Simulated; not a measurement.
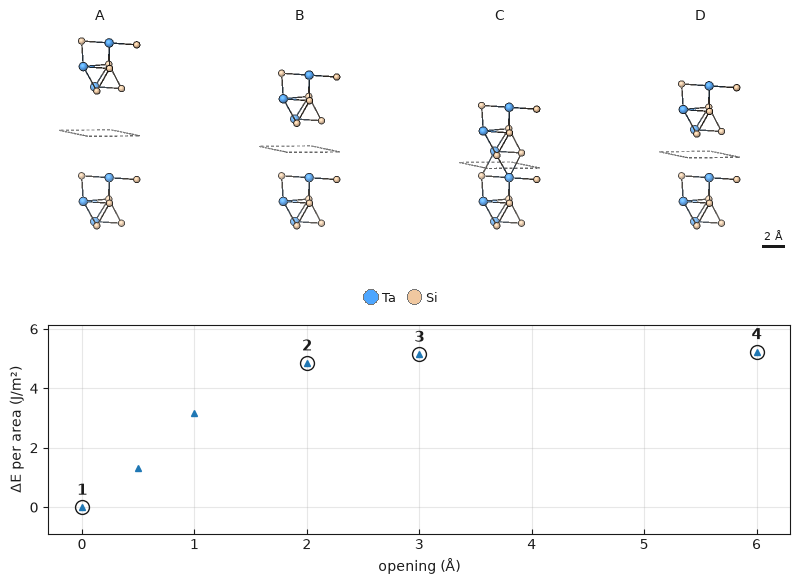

Crystalline TaSi2 (P6_422): the crystal is pulled apart rigidly along the normal of the (0 0 1) plane of the conventional cell, at a cut between a plane of Si/Ta below and one of Si/Ta above, 2.18 Å apart. One cut stands in each cell, which starts 13.1 Å high; nothing is relaxed, and the dashed outline marks the cut. The frames are shuffled; the numbered points of the plot belong to them. Style: ball-and-stick. Shown: the layers on both sides of the cut, from the side, nearly along the cut plane.

These are results of an electronic-structure code, DFT r2SCAN, scalar-relativistic, plane waves, PAW, not measurements. Set-up: plane-wave cutoff 500 eV; k-point mesh 9 × 9 × 3; occupations gaussian; smearing width 0.15 eV; no spin polarisation. Energies (free energies at the smearing named) are counted from the relaxed crystal.

Question: Which frame belongs to which numbered point?

Answer: Point 1 is frame C (the opening 0.00 Å, 0.00 J/m²); 2 is frame D (the opening 2.00 Å, 4.86 J/m²); 3 is frame B (the opening 3.00 Å, 5.15 J/m²); 4 is frame A (the opening 6.00 Å, 5.24 J/m²). At the widest opening, 6.00 Å, the energy has risen by 5.24 J/m², where the curve has levelled off: this is the ideal work of separation, the sum of the two unrelaxed surface energies of a slab 13.1 Å thick. The steepest rise lies between 0.50 Å and 1.00 Å, with a mean traction of about 37 GPa.

Run times: 6 of the runs behind this (r2SCAN single point; inputs of 18 atoms) took 66 s to 2.5 min of wall time each (median 2.1 min), on 2 threads of Arm Neoverse V2. Launch command: `dft run input.yaml --threads 2 --pin off --max-ram 5120MiB --backend cpu --events-out ev --progress --plain --runs-dir out`. The hosts were shared with other jobs. The program was a development build.
